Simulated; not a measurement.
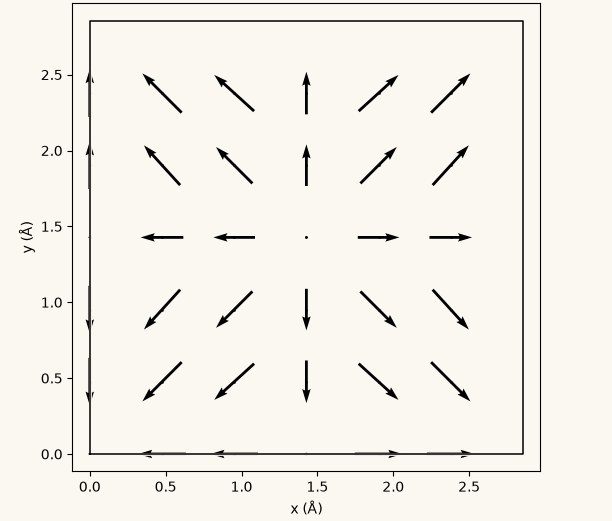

Br on a Ti(100) slab cut from the Fm-3m phase, its upper half relaxed before the scan (12 atoms of substrate and one adsorbate in a 2 × 2 cell). Br is moved over the surface cell at a fixed height above a rigid substrate; the origin of the map has the adsorbate above Ti9; the height is held at 3.00 Å. Places are given modulo a cell vector. The map is drawn in real space over the plane of the surface. The grid has 6 × 6 points; 10 points were computed and 26 follow by symmetry. Places are given in fractions of the 1 × 1 surface cell. The runs have no spin polarisation, so an open-shell adsorbate far from the surface lies too high. At a fixed height the lowest place need not be the adsorption site. All numbers below come from DFT PBE+D3(BJ), scalar-relativistic, plane waves, PAW. Settings: cutoff 420 eV, k-mesh 5×5×1, gaussian smearing 0.1 eV, no spin polarisation.

The picture shows dots at the grid points, arrows along the force (downhill), their lengths compressed, the outline of one cell of the plane.

The arrows alone are given. Where is the energy lowest?

The arrows converge at the top site over a surface Ti atom, (0/6, 0/6) of the cell vectors (read from the interpolated surface).

The energy map of the same scan:

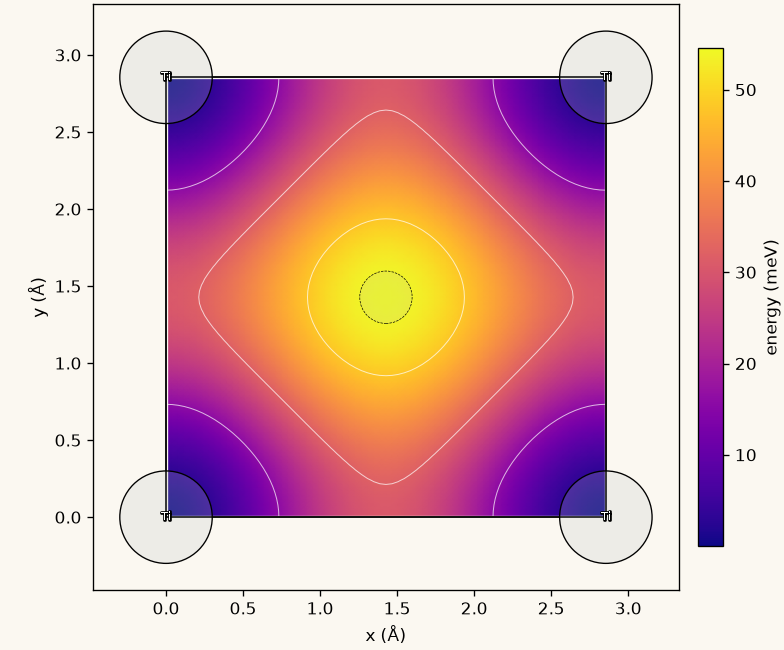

Energies are in meV, from the lowest grid point; between grid points the surface is interpolated.

PAW datasets: the set soft_1.

Time and hardware: the run behind this (13 atoms in its input) took 19 min on 2 threads of Intel Xeon at 2.5 GHz (Skylake/Cascade Lake). Command: `dft run input.yaml --threads 2 --pin off --max-ram 6144MiB --backend cpu --events-out ev --progress --plain --runs-dir out`. The host was shared, so the time is rough. The program was a development build.
